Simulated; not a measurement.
System: GaSb (space group Immm).

Computed with an electronic-structure code: all-electron LAPW DFT, no spin polarisation; energies at scaled volumes of the given cell, shape and fractions fixed, counted from the fit's minimum, third-order Birch-Murnaghan fit. All runs: no spin polarisation.

| setting | value |
| --- | --- |
| k mesh | 10×10×10 |
| occupations | Fermi–Dirac |
| smearing width | 0.05 eV |
| potentials | all electron LAPW, scalar relativistic |

Describe the result: the pressure against volume, with one curve for each functional. The cases: r2SCAN; PBEsol.

The fitted equilibrium volumes, smallest first, are PBEsol 22.764, r2SCAN 23.331 Å³/atom. The fitted bulk moduli, smallest first, are r2SCAN 60.6, PBEsol 63.3 GPa. For r2SCAN, the pressure falls from 1.96 GPa at volume 22.64 Å³/atom to −4.36 GPa at 25.53 Å³/atom, and changes sign near 23.34 Å³/atom. For PBEsol, the pressure falls from 0.35 GPa at volume 22.64 Å³/atom to −5.45 GPa at 25.53 Å³/atom, and changes sign near 22.77 Å³/atom.

r2SCAN:
```
volume (Å³/atom)  pressure (GPa)
           22.64            1.96
           23.12            0.56
           23.60           -0.68
           24.08           -1.77
           24.57           -2.75
           25.05           -3.60
           25.53           -4.36
```

PBEsol:
```
volume (Å³/atom)  pressure (GPa)
           22.64            0.35
           23.12           -0.94
           23.60           -2.09
           24.08           -3.09
           24.57           -3.98
           25.05           -4.76
           25.53           -5.45
```

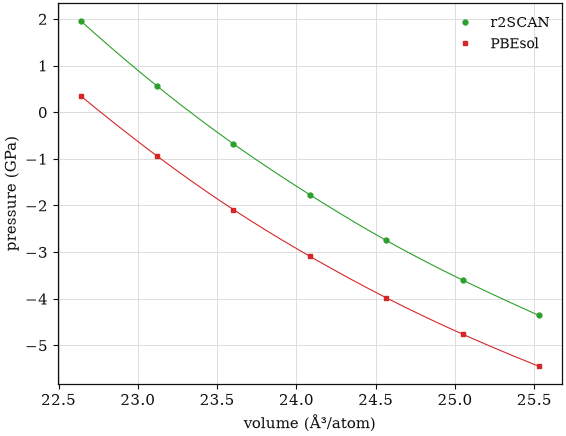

Caveats: the atomic fractions, and in a volume scan the shape, are frozen while scaling, which makes layered, chain and framework solids too stiff.

Wall time of the runs with 2 atoms in the input: PBEsol equation of state, 2.4 min; r2SCAN equation of state, 3 min. They ran on one thread of Intel Xeon Platinum 8559C (Emerald Rapids). The times give a sense of scale, and aren't a controlled comparison. The hosts were shared with other jobs. The program was a development build.
